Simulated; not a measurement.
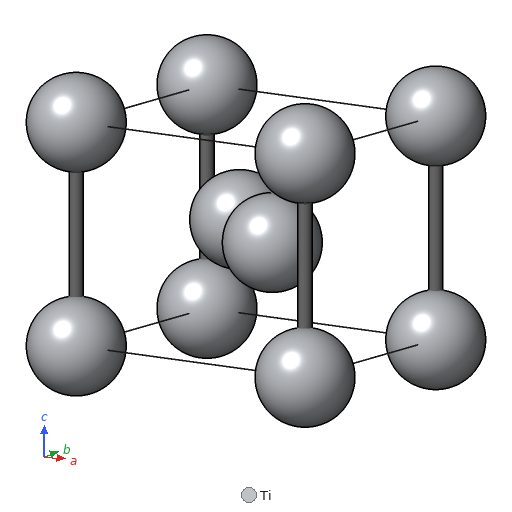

System: Ti, space group P6/mmm (No. 191). The picture shows the cell.

Structure:
```
CELL_PARAMETERS angstrom
4.56802 0.00000 0.00000
-2.28401 3.95602 0.00000
0.00000 0.00000 2.82456
ATOMIC_POSITIONS crystal
Ti 0.00000 0.00000 0.00000
Ti 0.33333 0.66667 0.50000
Ti 0.66667 0.33333 0.50000
```

Method: biaxial strain in the xy plane and strain along z of a crystal, fractional coordinates fixed, by plane-wave density functional theory with PAW datasets, free energies less that of the undisturbed cell, pressure positive in compression. Level: r2SCAN, no spin polarisation.

wave cutoff 500 eV; k mesh 12×12×16; occupations Gaussian; smearing width 0.15 eV; k shift (0, 0, 0) (mesh steps); start relaxed.

What does the calculation give for the map of the energy change and pressure over strain zz and strain xx = yy? The grid: strain zz −0.05, −0.025, 0, 0.025, 0.05 ; strain xx = yy −0.05, −0.025, 0, 0.025, 0.05.

At the origin the energy is lower than all eight neighbouring grid points, so a minimum lies at or close to the given structure. The energy change is least, 0 meV/atom, at strain zz of 0 and strain xx = yy of 0, and largest, 160 meV/atom, at strain zz of −0.05 and strain xx = yy of −0.05. Near the origin the softest direction lies along strain zz, turned by about 17° so that strain xx = yy takes the opposite sign; the curvature across the valley is 2.6 times that along it. The pressure is least, −13.31 GPa, at strain zz of 0.05 and strain xx = yy of 0.05, and largest, 23.68 GPa, at strain zz of −0.05 and strain xx = yy of −0.05.

Energy change (meV/atom); rows strain xx = yy, columns strain zz:
|  | −0.05 | −0.025 | 0 | 0.025 | 0.05 |
| --- | --- | --- | --- | --- | --- |
| −0.05 | 160 | 112 | 85 | 76 | 84 |
| −0.025 | 76 | 38 | 20 | 21 | 37 |
| 0 | 40 | 10 | 0 | 8 | 32 |
| 0.025 | 44 | 22 | 19 | 33 | 63 |
| 0.05 | 83 | 69 | 72 | 91 | 125 |

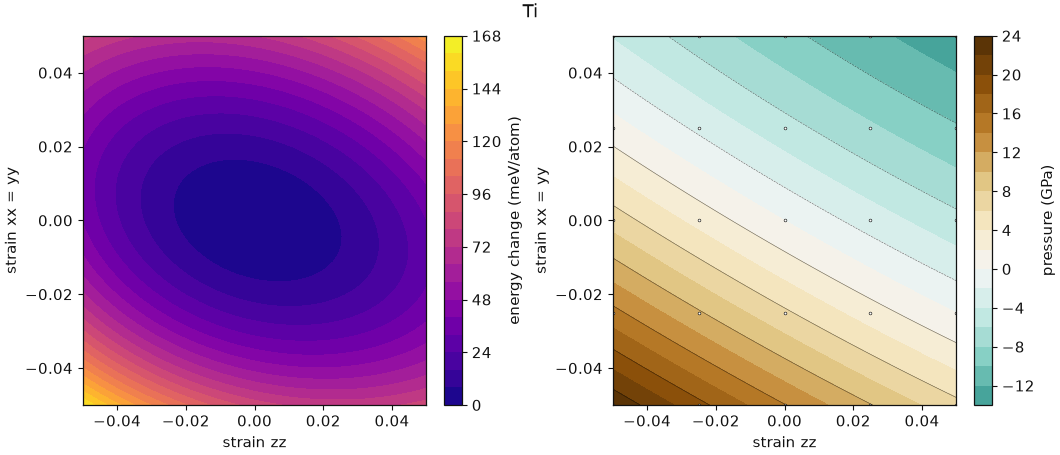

Run times: 25 of the runs behind this (r2SCAN single point; inputs of 3 atoms) took 3.6 to 56 s of wall time each (median 5.4 s), on 1 to 2 threads of Intel Xeon at 2.5 GHz (Skylake/Cascade Lake) or virtual AMD Turin (Zen 5). Launch command of the longest: `dft run input.yaml --threads 1 --pin off --max-ram 2560MiB --backend cpu --events-out ev --progress --plain --runs-dir out`. The hosts were shared, so the times are rough. The program was a development build.
